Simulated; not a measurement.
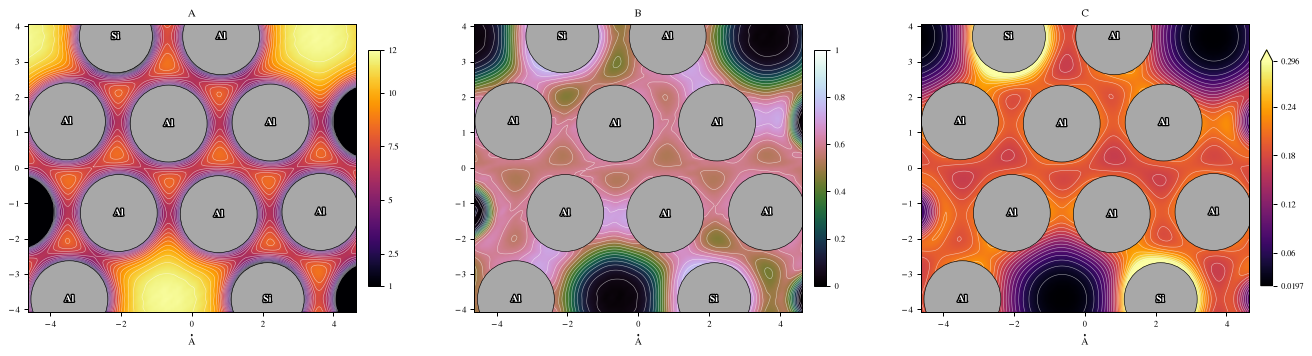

Al25Si (cell with a defect): 3 fields on the (010) plane of the calculation cell, with unlabelled colour scales. Grey discs cover the atomic cores.

Computed without spin polarisation.

Computed with DFT PBE, scalar-relativistic, plane waves, PAW.

```xyz
26
Lattice="-6.0624 -6.0624 0.0000 -6.0624 0.0000 -6.0624 0.0000 -6.0624 -6.0624" Properties=species:S:1:pos:R:3 pbc="T T T"
Si   -8.0402   -8.0402   -8.0833
Al   -4.0800   -4.0800   -8.0833
Al   -6.0766   -8.0474   -6.1273
Al   -4.0777   -6.0557   -6.0897
Al   -8.0693  -10.1191   -6.0901
Al   -4.0566   -8.0693   -4.0139
Al   -8.0474   -6.0766  -10.0391
Al   -6.0557   -4.0777  -10.0768
Al   -8.0474   -6.0766   -6.1273
Al   -6.0557   -4.0777   -6.0897
Al  -10.1191   -8.0693   -6.0901
Al   -6.0570   -6.0570   -4.0536
Al   -4.0649   -4.0649   -4.0385
Al   -8.0640   -8.0640   -4.0473
Al   -4.0496   -6.0673   -2.0208
Al   -8.0558   -4.0635   -8.0832
Al  -12.1127   -8.0781   -8.0832
Al   -8.0693   -4.0566   -4.0139
Al   -6.0766   -8.0474  -10.0391
Al   -4.0777   -6.0557  -10.0768
Al   -6.0673   -4.0496   -2.0208
Al   -4.0635   -8.0558   -8.0832
Al   -8.0781  -12.1127   -8.0832
Al   -4.0649   -4.0649   -0.0030
Al   -8.0640   -8.0640  -12.1192
Al   -6.0570   -6.0570  -12.1130
```

**The panels show electron localisation function, electrostatic potential energy of an electron and valence pseudo-density in some order. Assign them.**

Panel A: electrostatic potential energy of an electron (low next to the atoms, rising into the space between them). Panel B: electron localisation function. Panel C: valence pseudo-density. From the grid: Al–Si (2.77 Å): the density is about 0.25 e/Å³ at the midpoint; the ELF peaks at about 0.80 in the valence shell of Si, 1.0 Å from its nucleus, and is about 0.65 at the midpoint. Al–Al (2.81 Å): the density is about 0.22 e/Å³ at the midpoint; the ELF peaks at about 0.70 between the atoms.

Cost: a run of the PBE relaxation behind this (26 atoms in its input) took 25 s on 4 threads of Arm Neoverse V2, with a peak memory of 0.98 GiB. The command was `dft run input.yaml --threads 4 --pin off --max-ram 8192MiB --backend cpu --events-out ev --progress --plain --runs-dir out`. The host was shared with other jobs. The program was a development build.
